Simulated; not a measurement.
System: Cu, space group I4/mmm (No. 139).

The given structure:
```xyz
1
Lattice="-1.4428 1.4428 1.3761 1.4428 -1.4428 1.3761 1.4428 1.4428 -1.3761" Properties=species:S:1:pos:R:3 pbc="T T T"
Cu    0.0000    0.0000    0.0000
```

Method: homogeneous strain of a crystal along one Voigt pattern with engineering shear, fractional coordinates fixed, by plane-wave density functional theory with PAW datasets, free energies less that of the undisturbed cell; scalar-relativistic. Level: PBEsol, no spin polarisation.

wave cutoff 420 eV; k mesh 24×24×24; occupations Gaussian; smearing width 0.15 eV; k shift (0, 0, 0) (mesh steps); start as given; strain pattern (1, 0, 0, 0, 0, 0) (xx yy zz yz xz xy with engineering shear).

Predict the energy change and tensile stress summed over the strain pattern against strain. The strain takes the values −0.0600, −0.0450, −0.0300, −0.0150, 0.0000, 0.0150, 0.0300, 0.0450, 0.0525, 0.0600.

The energy change is 16.01 meV/atom at strain −0.0600 and 22.07 meV/atom at 0.0600; the lowest computed point is at strain −0.0150 (−0.30 meV/atom), in a single well. The tensile stress summed over the strain pattern rises from −9.8 GPa at strain −0.0600 to 8.5 GPa at 0.0600, and changes sign near −0.009. The slope of stress against strain at the start, which at zero pressure is the clamped-ion constant C11, is 144 GPa.

```csv
strain,energy change (meV/atom),tensile stress summed over the strain pattern (GPa)
-0.0600,16.01,-9.8
-0.0450,7.32,-6.5
-0.0300,2.01,-3.5
-0.0150,-0.30,-0.9
0.0000,0.00,1.4
0.0150,2.58,3.4
0.0300,7.22,5.3
0.0450,13.79,7.0
0.0525,17.73,7.7
0.0600,22.07,8.5
```

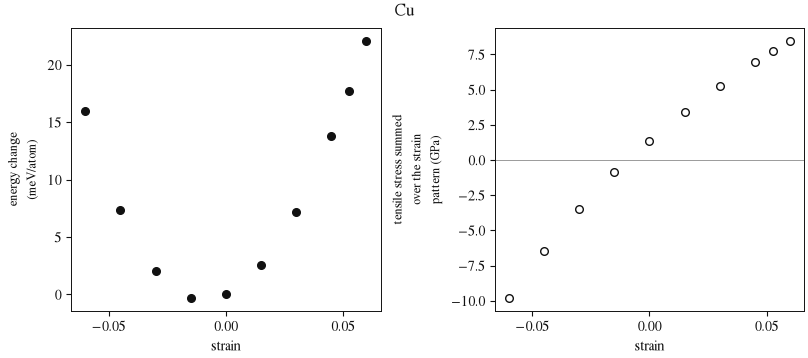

Caveats: reference crystal is not relaxed.

Time and hardware: 10 of the runs behind this (PBEsol single point) needed 14 to 26 s of wall time each (median 19 s), on one thread of Arm Neoverse V1. Launch command: `dft run input.yaml --threads 1 --pin off --max-ram 2560MiB --backend cpu --events-out ev --progress --plain --runs-dir out`. The hosts were shared, and the program was a development build.
